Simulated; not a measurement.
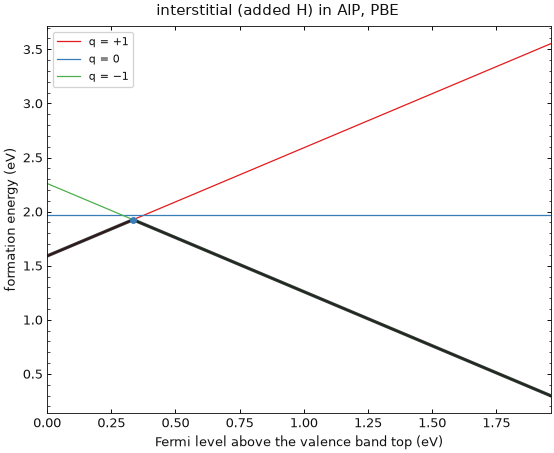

The figure shows the formation energy of each charge state against the Fermi level for interstitial (added H) in AlP. The thick line follows the lowest charge state; the axis spans the host's computed gap.

Cell as given: a = 3.888 Å, b = 3.888 Å, c = 6.381 Å, α = 90.00°, β = 90.00°, γ = 120.00°; 4 atoms.

How it was computed, with an electronic-structure code: charge states of a point defect in a periodic supercell, each relaxed, energies over the elements' standard states with the Fermi level at the host's valence band top, point-charge and potential alignment terms added, no band filling term, levels over that top; plane waves with PAW datasets; energies extrapolated to zero smearing. Level: PBE, allowed.

- host atoms in supercell: 48
- wave cutoff: 420 eV
- k mesh: 2×2×2
- occupations: Gaussian
- smearing width: 0.01 eV
- k shift: (0.5, 0.5, 0.5) (mesh steps)
- start displacement: 0 Å
- defect kind: interstitial
- added element: H
- defect place: (0, 0, 0.4286) (fraction of the host cell vector)
- host gap: 1.962 eV
- static dielectric xx yy zz: (10.22, 10.22, 10.99)

Q: Where do the charge transition levels lie?

A: The stable charge changes at 0.34 eV (+1/−1) above the valence band top.

Q: Which charge is stable in p-type, intrinsic and n-type conditions?

A: Of the charges run, the lowest is +1 at the valence band top, −1 at mid-gap and −1 at the conduction band bottom, 1.96 eV higher.

Q: Is any charge state skipped?

A: Charge 0 is never the lowest although its neighbours on both sides are, a negative-U behaviour.

Keep in mind: a crossing between the sampled k points may be missed; charged cell in a neutralising background; coarse k mesh; small supercell; symmetry that the supercell leaves at the site kept.

Wall times: PBE single point (48 atoms), 4.6 s on 4 threads of Intel Xeon 6975P-C (Granite Rapids); PBE relaxation (3 runs, 49 atoms), 85 s to 4.3 min each on 4 threads of Arm Neoverse V1. Launch command: `dft run input.yaml --threads 4 --pin off --max-ram 6144MiB --backend cpu --events-out ev --progress --plain --runs-dir out`. This isn't a like-for-like benchmark. The machines were shared, and the program was a development build.
